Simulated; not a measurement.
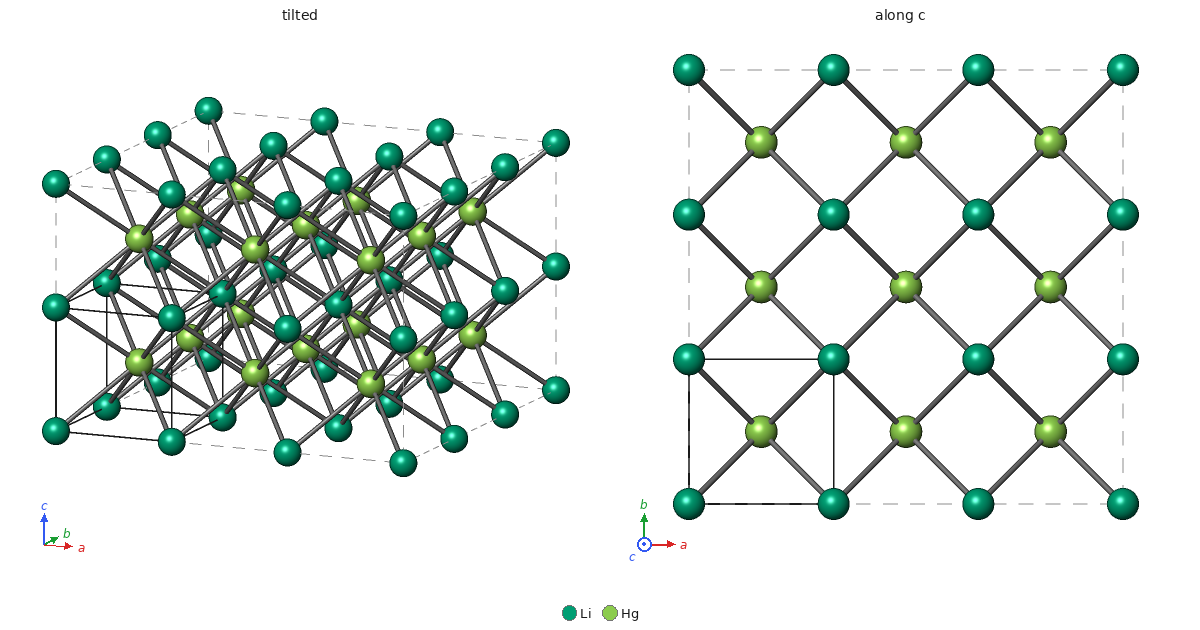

We look at a ball-and-stick model of the crystal slightly off an axis and along the c axis. The drawing covers 3×3×2 cells, and the solid lines enclose one conventional unit cell. Cell: a = 3.299 Å, b = 3.299 Å, c = 3.299 Å, α = 90.00°, β = 90.00°, γ = 90.00°.

What can be read from this drawing?

- The compound is LiHg.
- It takes space group Pm-3m (No. 221) on a primitive cubic lattice.
- This arrangement goes by the name caesium chloride (CsCl, B2) type.
- Atoms per cell: 2 (1 Li, 1 Hg).
- The Li atoms are each bonded to eight Hg in a cubic arrangement at about 2.9 Å. Hg is coordinated by eight Li in a cubic arrangement at about 2.9 Å.
- The bonds build a three-dimensional framework.

The structure comes from a structure as deposited in the Crystallography Open Database. The cell was then strained or its atoms displaced on purpose. A calculation with the program used it as input.

The PBE single point behind this (2 atoms in its input) needed 1.4 s (wall time) on one thread (processor not recorded). Command: `dft run input.yaml --threads 1 --pin off --max-ram 1331MiB --backend cpu --events-out ev --progress --plain --runs-dir out`. The program was a development build.
